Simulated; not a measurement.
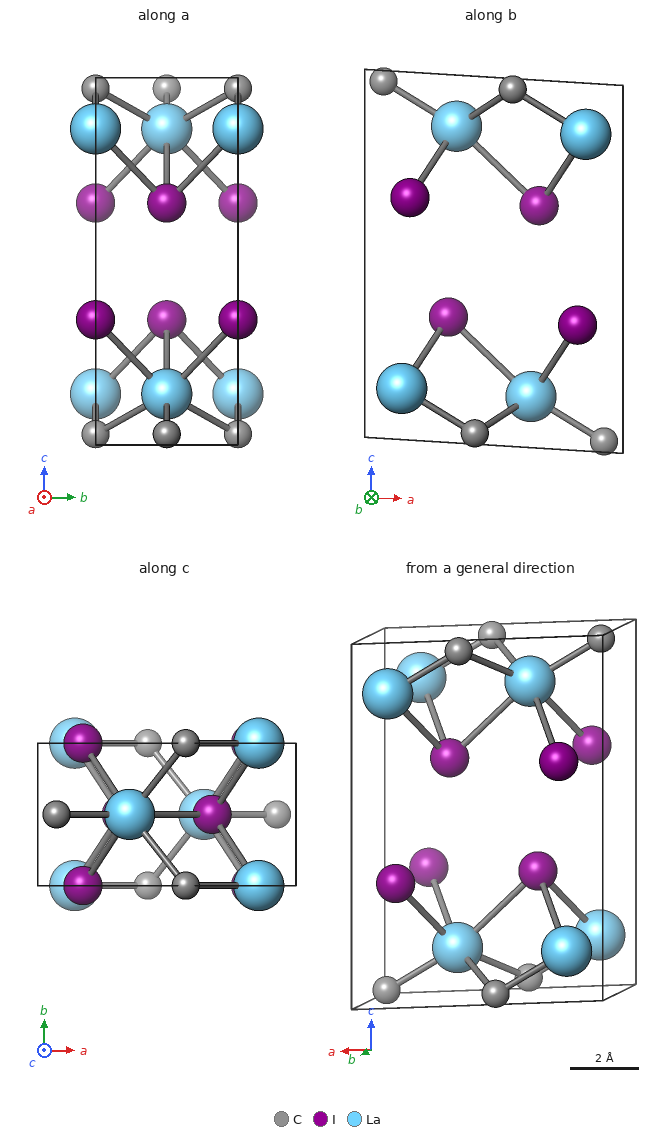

We look at a ball-and-stick model of the crystal along the a axis, along the b axis, along the c axis and from a general direction. The lines enclose the conventional unit cell; boundary atoms appear with their images.

Q: Determine the stoichiometry.

A: LaC I. The cell holds 4 La, 4 C, 4 I, counting shared atoms by their share.

Q: Which of the Bravais lattices applies?

A: Base-centred monoclinic.

Q: What is the Hermann-Mauguin symbol of the space group?

A: C2/m (No. 12), with C on 4i, I on 4i and La on 4i.

Q: What does the coordination shell of I look like?

A: Each I has three La in a trigonal pyramidal arrangement at about 3.3 to 3.4 Å.

Q: Does the bonding give isolated units, chains, sheets or a framework?

A: The bonds build LaCI layers parallel to (001).

The starting point was a structure listed in the Materials Project. Earlier steps of the study, as a rule a relaxation of our own, may have changed the cell and positions, so they can lie some per cent off the listed ones. The program was used for an electronic-structure calculation on it.

Timing: the PBEsol single point behind this (6 atoms in its input) needed 3.4 s (wall time) on 8 threads of Arm Neoverse V1, with a peak memory of 0.77 GiB. Launch command: `dft run input.yaml --threads 8 --pin off --max-ram 14336MiB --backend cpu --events-out ev --progress --plain --runs-dir out`. The host was shared with other jobs. The program was a development build.
